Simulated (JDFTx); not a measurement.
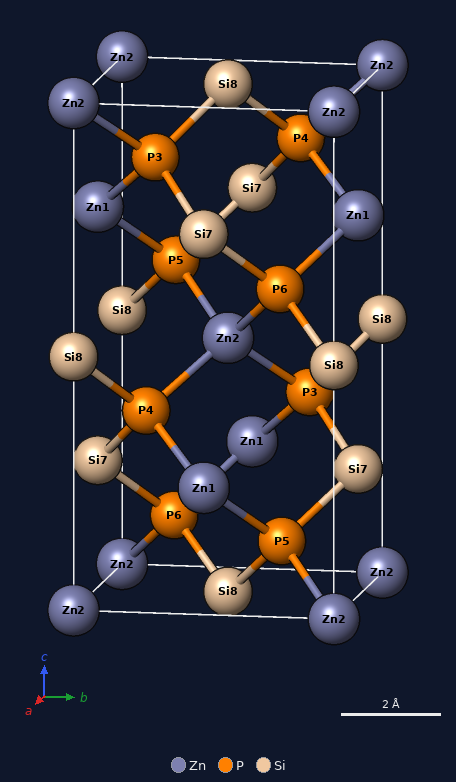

**Figure 1.** The structure as given in the input (ball-and-stick view of the cell 2 times as large as that of the calculation, set on its symmetry axes, seen slightly off an axis; atoms are numbered from 1 in the order of the input). An atom can appear more than once, as a periodic image.

## Geometry relaxation, with input and output: ZnSiP2 (part 1 of 2)

The run: geometry relaxation of ZnSiP2 (I-42d, 8 atoms in the cell). Method and program: Kohn-Sham DFT of a periodic cell, PBEsol, PseudoDojo-SR-PBEsol-0.4.1-standard, no spin polarisation (JDFTx 1.7.0 (patched build)).

The structure derives from a Materials Project entry.

Input:
```
lattice \
   -5.0771332949     5.0771332949     5.0771332949 \
    5.0771332949    -5.0771332949     5.0771332949 \
    9.8833255175     9.8833255175    -9.8833255175
coords-type Lattice
ion Zn     0.7500000000     0.2500000000     0.5000000000 1
ion Zn     0.0000000000     0.0000000000     0.0000000000 1
ion P      0.1423012000     0.6250000000     0.0173012000 1
ion P      0.6076988000     0.1250000000     0.9826988000 1
ion P      0.8750000000     0.8576988000     0.4826988000 1
ion P      0.3750000000     0.3923012000     0.5173012000 1
ion Si     0.2500000000     0.7500000000     0.5000000000 1
ion Si     0.5000000000     0.5000000000     0.0000000000 1

ion-species pseudo/Zn.upf
ion-species pseudo/P.upf
ion-species pseudo/Si.upf
elec-cutoff 42 336
elec-ex-corr gga-PBEsol
kpoint-folding 3 3 3
elec-smearing Fermi 0.0018374661
elec-n-bands 44
electronic-SCF nIterations 100 energyDiffThreshold 1e-09
electronic-minimize nIterations 30 energyDiffThreshold 1e-7
forces-output-coords Cartesian
lattice-minimize nIterations 40 energyDiffThreshold 1e-6

dump-name run.$VAR
dump End Ecomponents EigStats BandEigs Kpoints Forces Stress
```

Launched with:
```bash
jdftx -c 2 -i ZnSiP2.in -o ZnSiP2.out
```

What the program printed:
```
*************** JDFTx 1.7.0 (patched build) ***************

Input parsed successfully to the following command list (including defaults):
[... the input with its defaults ...]

---------- Setting up symmetries ----------

Non-trivial transmission matrix:
[   1   0   0  ]
[   0   1   0  ]
[   1   1   1  ]
with reduced lattice vectors:
[      0.000000     10.154267      5.077133  ]
[     10.154267      0.000000      5.077133  ]
[      0.000000      0.000000     -9.883326  ]

Found 16 point-group symmetries of the bravais lattice
Found 8 space-group symmetries with basis
Applied RMS atom displacement 3.53323e-17 bohrs to make symmetries exact.

---------- Initializing the Grid ----------
R =
[     -5.07713      5.07713      5.07713  ]
[      5.07713     -5.07713      5.07713  ]
[      9.88333      9.88333     -9.88333  ]
unit cell volume = 1019.06
G =
[ -1.86957e-17   0.618773   0.317868  ]
[   0.618773 -1.86957e-17   0.317868  ]
[   0.618773   0.618773 -7.57736e-18  ]
Minimum fftbox size, Smin = [  104  104  104  ]
Chosen fftbox size, S = [  108  108  108  ]

---------- Initializing tighter grid for wavefunction operations ----------
R =
[     -5.07713      5.07713      5.07713  ]
[      5.07713     -5.07713      5.07713  ]
[      9.88333      9.88333     -9.88333  ]
unit cell volume = 1019.06
G =
[ -1.86957e-17   0.618773   0.317868  ]
[   0.618773 -1.86957e-17   0.317868  ]
[   0.618773   0.618773 -7.57736e-18  ]
Minimum fftbox size, Smin = [  72  72  72  ]
Chosen fftbox size, S = [  72  72  72  ]

---------- Exchange Correlation functional ----------
Initalized PBEsol GGA exchange.
Initalized PBEsol GGA correlation.

---------- Setting up pseudopotentials ----------
Width of ionic core gaussian charges (only for fluid interactions / plotting) set to 0

Reading pseudopotential file 'pseudo/Zn.upf':
  'Zn' pseudopotential, 'PBESOL' functional
  Generated using ONCVPSP code by D. R. Hamann
  20 valence electrons, 4 orbitals, 6 projectors, 1001 radial grid points, with lMax = 2
    3S    l: 0   occupation:  2.0   eigenvalue: -4.737836
    3P    l: 1   occupation:  6.0   eigenvalue: -3.059602
    3D    l: 2   occupation: 10.0   eigenvalue: -0.373698
    4S    l: 0   occupation:  2.0   eigenvalue: -0.220431
  Core radius for overlap checks: 1.79 bohrs.

Reading pseudopotential file 'pseudo/P.upf':
  'P' pseudopotential, 'PBESOL' functional
  Generated using ONCVPSP code by D. R. Hamann
  5 valence electrons, 2 orbitals, 6 projectors, 1001 radial grid points, with lMax = 2
    3S    l: 0   occupation:  2.0   eigenvalue: -0.511448
    3P    l: 1   occupation:  3.0   eigenvalue: -0.201377
  Core radius for overlap checks: 1.66 bohrs.

Reading pseudopotential file 'pseudo/Si.upf':
  'Si' pseudopotential, 'PBESOL' functional
  Generated using ONCVPSP code by D. R. Hamann
  4 valence electrons, 2 orbitals, 6 projectors, 1001 radial grid points, with lMax = 2
    3S    l: 0   occupation:  2.0   eigenvalue: -0.395742
    3P    l: 1   occupation:  2.0   eigenvalue: -0.149099
  Core radius for overlap checks: 1.86 bohrs.

Initialized 3 species with 8 total atoms.

Folded 1 k-points by 3x3x3 to 27 k-points.

---------- Setting up k-points, bands, fillings ----------
Adding inversion symmetry to k-mesh for non-inversion-symmetric unit cell.
Reduced to 6 k-points under symmetry.
Computing the number of bands and number of electrons
Calculating initial fillings.
nElectrons:  68.000000   nBands: 44   nStates: 6

----- Setting up reduced wavefunction bases (one per k-point) -----
average nbasis = 13258.185 , ideal nbasis = 13248.544

---------- Setting up ewald sum ----------
Optimum gaussian width for ewald sums = 2.851997 bohr.
Real space sum over 891 unit cells with max indices [  4  4  5  ]
Reciprocal space sum over 4913 terms with max indices [  8  8  8  ]

---------- Allocating electronic variables ----------
Initializing wave functions:  linear combination of atomic orbitals
Zn pseudo-atom occupations:   s ( 2 2 )  p ( 6 )  d ( 10 )
P pseudo-atom occupations:   s ( 2 )  p ( 3 )
Si pseudo-atom occupations:   s ( 2 )  p ( 2 )
	FillingsUpdate:  mu: +0.371660839  nElectrons: 68.000000
LCAOMinimize: Iter:   0  F: -446.9183007341231928  |grad|_K:  4.050e-03  alpha:  1.000e+00
	FillingsUpdate:  mu: +0.359031364  nElectrons: 68.000000
LCAOMinimize: Iter:   1  F: -446.9734534136058528  |grad|_K:  7.502e-04  alpha:  5.462e-01  linmin: -2.581e-03  cgtest:  5.228e-02
	FillingsUpdate:  mu: +0.358282658  nElectrons: 68.000000
[... 6 lines of inner loops ...]
LCAOMinimize: Iter:   5  F: -446.9755242076383865  |grad|_K:  3.739e-07  alpha:  7.890e-01  linmin:  2.553e-04  cgtest: -4.277e-03
	FillingsUpdate:  mu: +0.358137434  nElectrons: 68.000000
LCAOMinimize: Iter:   6  F: -446.9755242082538302  |grad|_K:  4.878e-08  alpha:  7.242e-01  linmin: -3.425e-04  cgtest:  5.177e-03
LCAOMinimize: Converged (|Delta F|<1.000000e-06 for 2 iters).

--------- Lattice Minimization ---------

-------- Electronic minimization -----------
Will mix electronic density at each iteration.
	FillingsUpdate:  mu: +0.358137434  nElectrons: 68.000000
	FillingsUpdate:  mu: +0.307175318  nElectrons: 68.000000
SCF: Cycle:  0   F: -447.401744597540642   dF: -4.262e-01   |Residual|: 2.288e-01   |deigs|: 4.403e-02
	FillingsUpdate:  mu: +0.301094816  nElectrons: 68.000000
SCF: Cycle:  1   F: -447.443523321192288   dF: -4.178e-02   |Residual|: 1.166e-01   |deigs|: 1.463e-02
	FillingsUpdate:  mu: +0.299680170  nElectrons: 68.000000
SCF: Cycle:  2   F: -447.449346454295778   dF: -5.823e-03   |Residual|: 2.351e-02   |deigs|: 5.781e-03
	FillingsUpdate:  mu: +0.300260849  nElectrons: 68.000000
SCF: Cycle:  3   F: -447.449938008954803   dF: -5.916e-04   |Residual|: 8.224e-03   |deigs|: 1.200e-03
	FillingsUpdate:  mu: +0.300527415  nElectrons: 68.000000
SCF: Cycle:  4   F: -447.449980540879380   dF: -4.253e-05   |Residual|: 2.595e-03   |deigs|: 6.133e-04
	FillingsUpdate:  mu: +0.300581762  nElectrons: 68.000000
SCF: Cycle:  5   F: -447.449986937098799   dF: -6.396e-06   |Residual|: 7.100e-04   |deigs|: 3.176e-04
	FillingsUpdate:  mu: +0.300621046  nElectrons: 68.000000
SCF: Cycle:  6   F: -447.449988974032692   dF: -2.037e-06   |Residual|: 3.479e-04   |deigs|: 1.618e-04
	FillingsUpdate:  mu: +0.300619979  nElectrons: 68.000000
SCF: Cycle:  7   F: -447.449989716885796   dF: -7.429e-07   |Residual|: 8.169e-05   |deigs|: 1.231e-04
	FillingsUpdate:  mu: +0.300618406  nElectrons: 68.000000
SCF: Cycle:  8   F: -447.449990034107941   dF: -3.172e-07   |Residual|: 4.768e-05   |deigs|: 1.106e-04
	FillingsUpdate:  mu: +0.300617667  nElectrons: 68.000000
SCF: Cycle:  9   F: -447.449990174415291   dF: -1.403e-07   |Residual|: 3.580e-05   |deigs|: 1.016e-04
	FillingsUpdate:  mu: +0.300617866  nElectrons: 68.000000
SCF: Cycle: 10   F: -447.449990243838442   dF: -6.942e-08   |Residual|: 2.434e-05   |deigs|: 1.054e-04
	FillingsUpdate:  mu: +0.300617395  nElectrons: 68.000000
SCF: Cycle: 11   F: -447.449990276720769   dF: -3.288e-08   |Residual|: 5.392e-06   |deigs|: 1.011e-04
	FillingsUpdate:  mu: +0.300617292  nElectrons: 68.000000
SCF: Cycle: 12   F: -447.449990292328778   dF: -1.561e-08   |Residual|: 7.354e-06   |deigs|: 8.622e-05
	FillingsUpdate:  mu: +0.300617178  nElectrons: 68.000000
SCF: Cycle: 13   F: -447.449990299752699   dF: -7.424e-09   |Residual|: 3.822e-06   |deigs|: 8.014e-05
	FillingsUpdate:  mu: +0.300617115  nElectrons: 68.000000
SCF: Cycle: 14   F: -447.449990303386357   dF: -3.634e-09   |Residual|: 3.959e-06   |deigs|: 7.235e-05
	FillingsUpdate:  mu: +0.300617095  nElectrons: 68.000000
SCF: Cycle: 15   F: -447.449990305145946   dF: -1.760e-09   |Residual|: 1.752e-06   |deigs|: 6.516e-05
	FillingsUpdate:  mu: +0.300617081  nElectrons: 68.000000
SCF: Cycle: 16   F: -447.449990305983249   dF: -8.373e-10   |Residual|: 2.219e-06   |deigs|: 5.355e-05
	FillingsUpdate:  mu: +0.300617066  nElectrons: 68.000000
SCF: Cycle: 17   F: -447.449990306388145   dF: -4.049e-10   |Residual|: 1.074e-06   |deigs|: 4.843e-05
SCF: Converged (|Delta E|<1.000000e-09 for 2 iters).

Setting wave functions to eigenvectors of Hamiltonian
# Lattice vectors:
R =
[     -5.07713      5.07713      5.07713  ]
[      5.07713     -5.07713      5.07713  ]
[      9.88333      9.88333     -9.88333  ]
unit cell volume = 1019.06

# Strain tensor in Cartesian coordinates:
[            0            0            0  ]
[            0            0            0  ]
[            0            0            0  ]

# Stress tensor in Cartesian coordinates [Eh/a0^3]:
[  2.51845e-05            0            0  ]
[            0  2.51845e-05            0  ]
[            0            0  3.03548e-05  ]

# Ionic positions in lattice coordinates:
ion Zn   0.750000000000000   0.250000000000000   0.500000000000000 1
ion Zn  -0.000000000000000   0.000000000000000  -0.000000000000000 1
ion P   0.142301200000000   0.625000000000000   0.017301200000000 1
ion P   0.607698800000000   0.125000000000000   0.982698800000000 1
ion P   0.875000000000000   0.857698800000000   0.482698800000000 1
ion P   0.375000000000000   0.392301200000000   0.517301200000000 1
ion Si   0.250000000000000   0.750000000000000   0.500000000000000 1
ion Si   0.500000000000000   0.500000000000000  -0.000000000000000 1

# Forces in Cartesian coordinates:
force Zn  -0.000000000000000  -0.000000000000000  -0.000000000000000 1
force Zn  -0.000000000000000  -0.000000000000000  -0.000000000000000 1
force P   0.000000000000000  -0.003015240784703  -0.000000000000000 1
force P  -0.000000000000000   0.003015240784703  -0.000000000000000 1
force P   0.003015240784702  -0.000000000000000  -0.000000000000000 1
force P  -0.003015240784702   0.000000000000000  -0.000000000000000 1
force Si  -0.000000000000000  -0.000000000000000  -0.000000000000000 1
force Si  -0.000000000000000  -0.000000000000000  -0.000000000000000 1

# Energy components:
   Eewald =     -204.6652197289738808
       EH =      210.4592628104423966
     Eloc =     -511.2428500730759993
      Enl =      -90.4216559960994601
      Exc =      -55.7731437364172606
 Exc_core =        6.6233165758129466
       KE =      197.5702998681073268
-------------------------------------
     Etot =     -447.4499902802040197
       TS =        0.0000000261841474
-------------------------------------
        F =     -447.4499903063881447

LatticeMinimize: Iter:   0  F: -447.449990306388145  |grad|_K:  7.670e-03

#--- Lowdin population analysis ---
# oxidation-state Zn +1.239 +1.239
# oxidation-state P -0.636 -0.636 -0.636 -0.636
# oxidation-state Si +0.415 +0.415

-------- Electronic minimization -----------
Will mix electronic density at each iteration.
	FillingsUpdate:  mu: +0.300617066  nElectrons: 68.000000
	FillingsUpdate:  mu: +0.301022289  nElectrons: 68.000000
SCF: Cycle:  0   F: -447.450045289709237   dF: -5.244e-06   |Residual|: 6.961e-04   |deigs|: 4.770e-05
	FillingsUpdate:  mu: +0.301022472  nElectrons: 68.000000
SCF: Cycle:  1   F: -447.450046045005081   dF: -7.553e-07   |Residual|: 2.945e-04   |deigs|: 1.233e-04
	FillingsUpdate:  mu: +0.301024062  nElectrons: 68.000000
SCF: Cycle:  2   F: -447.450046192589355   dF: -1.476e-07   |Residual|: 1.242e-04   |deigs|: 8.500e-05
	FillingsUpdate:  mu: +0.301023996  nElectrons: 68.000000
SCF: Cycle:  3   F: -447.450046213595840   dF: -2.101e-08   |Residual|: 8.291e-05   |deigs|: 3.451e-05
	FillingsUpdate:  mu: +0.301024139  nElectrons: 68.000000
SCF: Cycle:  4   F: -447.450046214453721   dF: -8.579e-10   |Residual|: 9.790e-05   |deigs|: 3.988e-05
	FillingsUpdate:  mu: +0.301023931  nElectrons: 68.000000
SCF: Cycle:  5   F: -447.450046221828416   dF: -7.375e-09   |Residual|: 3.189e-05   |deigs|: 1.036e-04
	FillingsUpdate:  mu: +0.301023527  nElectrons: 68.000000
SCF: Cycle:  6   F: -447.450046222878086   dF: -1.050e-09   |Residual|: 2.447e-05   |deigs|: 5.134e-05
	FillingsUpdate:  mu: +0.301023735  nElectrons: 68.000000
SCF: Cycle:  7   F: -447.450046223340451   dF: -4.624e-10   |Residual|: 5.737e-06   |deigs|: 2.184e-05
	FillingsUpdate:  mu: +0.301023823  nElectrons: 68.000000
SCF: Cycle:  8   F: -447.450046223388711   dF: -4.826e-11   |Residual|: 1.045e-05   |deigs|: 1.701e-05
SCF: Converged (|Delta E|<1.000000e-09 for 2 iters).

Setting wave functions to eigenvectors of Hamiltonian
# Lattice vectors:
R =
[     -5.07585      5.07585      5.07585  ]
[      5.07585     -5.07585      5.07585  ]
[      9.88031      9.88031     -9.88031  ]
unit cell volume = 1018.23

# Strain tensor in Cartesian coordinates:
[ -0.000253435            0            0  ]
[            0 -0.000253435            0  ]
[            0            0 -0.000305464  ]

# Stress tensor in Cartesian coordinates [Eh/a0^3]:
[  2.32501e-05            0            0  ]
[            0  2.32501e-05            0  ]
[            0            0  2.78179e-05  ]

# Ionic positions in lattice coordinates:
ion Zn   0.750000000000000   0.250000000000000   0.500000000000000 1
ion Zn  -0.000000000000000   0.000000000000000  -0.000000000000000 1
ion P   0.142004256763575   0.625000000000000   0.017004256763575 1
ion P   0.607995743236425   0.125000000000000   0.982995743236425 1
ion P   0.875000000000000   0.857995743236425   0.482995743236425 1
ion P   0.375000000000000   0.392004256763575   0.517004256763575 1
ion Si   0.250000000000000   0.750000000000000   0.500000000000000 1
ion Si   0.500000000000000   0.500000000000000  -0.000000000000000 1

# Forces in Cartesian coordinates:
force Zn  -0.000000000000000  -0.000000000000000  -0.000000000000000 1
force Zn  -0.000000000000000  -0.000000000000000  -0.000000000000000 1
force P  -0.000000000000001  -0.002669784545517   0.000000000000000 1
force P  -0.000000000000001   0.002669784545516  -0.000000000000000 1
force P   0.002669784545516  -0.000000000000001  -0.000000000000000 1
force P  -0.002669784545517  -0.000000000000000  -0.000000000000000 1
force Si  -0.000000000000000  -0.000000000000000  -0.000000000000000 1
force Si  -0.000000000000000  -0.000000000000000  -0.000000000000000 1

# Energy components:
   Eewald =     -204.6828743170023586
       EH =      210.4614351489101978
     Eloc =     -511.2284783401557320
      Enl =      -90.4197250227069986
      Exc =      -55.7743738370610131
 Exc_core =        6.6233165699568177
       KE =      197.5706536021667148
-------------------------------------
     Etot =     -447.4500461958924120
       TS =        0.0000000274963034
-------------------------------------
        F =     -447.4500462233887106

LatticeMinimize: Iter:   1  F: -447.450046223388711  |grad|_K:  6.892e-03  alpha:  1.000e+00  linmin: -1.978e-01

#--- Lowdin population analysis ---
# oxidation-state Zn +1.240 +1.240
# oxidation-state P -0.636 -0.636 -0.636 -0.636
# oxidation-state Si +0.415 +0.415

-------- Electronic minimization -----------
Will mix electronic density at each iteration.
	FillingsUpdate:  mu: +0.301023823  nElectrons: 68.000000
	FillingsUpdate:  mu: +0.304295896  nElectrons: 68.000000
SCF: Cycle:  0   F: -447.450238549599874   dF: -2.300e-04   |Residual|: 5.725e-03   |deigs|: 5.794e-05
	FillingsUpdate:  mu: +0.304296805  nElectrons: 68.000000
SCF: Cycle:  1   F: -447.450271633312411   dF: -3.308e-05   |Residual|: 1.919e-03   |deigs|: 1.104e-03
	FillingsUpdate:  mu: +0.304299158  nElectrons: 68.000000
SCF: Cycle:  2   F: -447.450277162235125   dF: -5.529e-06   |Residual|: 1.018e-03   |deigs|: 4.174e-04
	FillingsUpdate:  mu: +0.304303246  nElectrons: 68.000000
SCF: Cycle:  3   F: -447.450277167843581   dF: -5.608e-09   |Residual|: 1.012e-03   |deigs|: 4.228e-04
	FillingsUpdate:  mu: +0.304299750  nElectrons: 68.000000
SCF: Cycle:  4   F: -447.450278046373398   dF: -8.785e-07   |Residual|: 2.838e-04   |deigs|: 1.993e-04
	FillingsUpdate:  mu: +0.304296760  nElectrons: 68.000000
SCF: Cycle:  5   F: -447.450278126322303   dF: -7.995e-08   |Residual|: 5.551e-05   |deigs|: 3.974e-05
	FillingsUpdate:  mu: +0.304296768  nElectrons: 68.000000
SCF: Cycle:  6   F: -447.450278138196268   dF: -1.187e-08   |Residual|: 3.524e-05   |deigs|: 8.034e-06
	FillingsUpdate:  mu: +0.304296558  nElectrons: 68.000000
SCF: Cycle:  7   F: -447.450278142141940   dF: -3.946e-09   |Residual|: 1.223e-05   |deigs|: 6.604e-06
	FillingsUpdate:  mu: +0.304296477  nElectrons: 68.000000
SCF: Cycle:  8   F: -447.450278143590140   dF: -1.448e-09   |Residual|: 5.949e-06   |deigs|: 7.400e-06
	FillingsUpdate:  mu: +0.304296462  nElectrons: 68.000000
SCF: Cycle:  9   F: -447.450278144126628   dF: -5.365e-10   |Residual|: 1.337e-06   |deigs|: 5.013e-06
	FillingsUpdate:  mu: +0.304296476  nElectrons: 68.000000
SCF: Cycle: 10   F: -447.450278144349511   dF: -2.229e-10   |Residual|: 1.165e-06   |deigs|: 4.340e-06
SCF: Converged (|Delta E|<1.000000e-09 for 2 iters).

Setting wave functions to eigenvectors of Hamiltonian
# Lattice vectors:
R =
[     -5.06497      5.06497      5.06497  ]
[      5.06497     -5.06497      5.06497  ]
[      9.85604      9.85604     -9.85604  ]
unit cell volume = 1011.38

# Strain tensor in Cartesian coordinates:
[  -0.00239628            0            0  ]
[            0  -0.00239628            0  ]
[            0            0   -0.0027609  ]

# Stress tensor in Cartesian coordinates [Eh/a0^3]:
[  6.83018e-06            0            0  ]
[            0  6.83018e-06            0  ]
[            0            0  7.63928e-06  ]
```

Cost: the PBEsol cell relaxation behind this (8 atoms in its input) took 4.1 min of wall time on 2 threads of Intel Xeon 6975P-C (Granite Rapids). The host was shared with other jobs.
